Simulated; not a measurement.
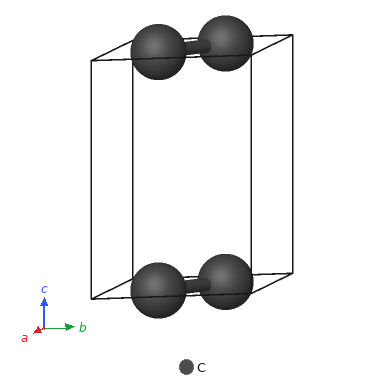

System: C, space group P6/mmm (No. 191). The picture shows the conventional cell.

The given structure:
```yaml
crystal:
  lattice:
    - [2.46474, 0.00000, 0.00000]
    - [-1.23237, 2.13453, 0.00000]
    - [0.00000, 0.00000, 3.56743]
  atoms:
    - { symbol: C, position: [0.33333, 0.66667, 0.00000] }
    - { symbol: C, position: [0.66667, 0.33333, 0.00000] }
```

Method: elements put in turn on all sites of one element of the given relaxed cell, each crystal relaxed again keeping its symmetry; energy over elements is per atom, over the elements' standard states; plane waves with PAW datasets, Γ-centred k mesh; energies extrapolated to zero smearing. Level: PBE with D3(BJ), no spin polarisation.

wave cutoff 420 eV.

Predict the formation energies of the crystals made by putting other elements on the sites of C. The cases: B; Si; Sn; Pb; Ge.

The lowest is Sn, at 0.1949 eV/atom; the next, Ge, is 0.0889 eV/atom higher. In rising order: Sn (0.1949), Ge (0.2838), Si (0.3721), Pb (0.4004), B (0.7520), in eV/atom. The volume per atom, in Å³, is 7.4 for B, 18.9 for Si, 34.2 for Sn, 39.9 for Pb and 22.8 for Ge.

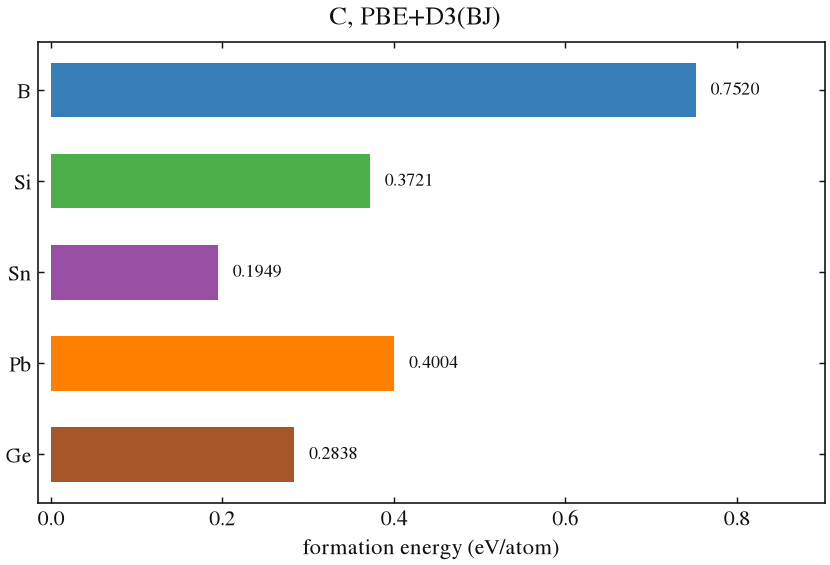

Time and hardware: 6 timed runs behind this (PBE+D3(BJ) cell relaxation; inputs of 2 atoms) needed 1.6 to 66 s of wall time each (median 23 s), on 1 to 4 threads of AMD EPYC 7B13 (Zen 3) or Arm Neoverse V2. Launch command of the longest: `dft run input.yaml --threads 1 --pin off --max-ram 2560MiB --backend cpu --events-out ev --progress --plain --runs-dir out`. The hosts were shared, and the program was a development build.
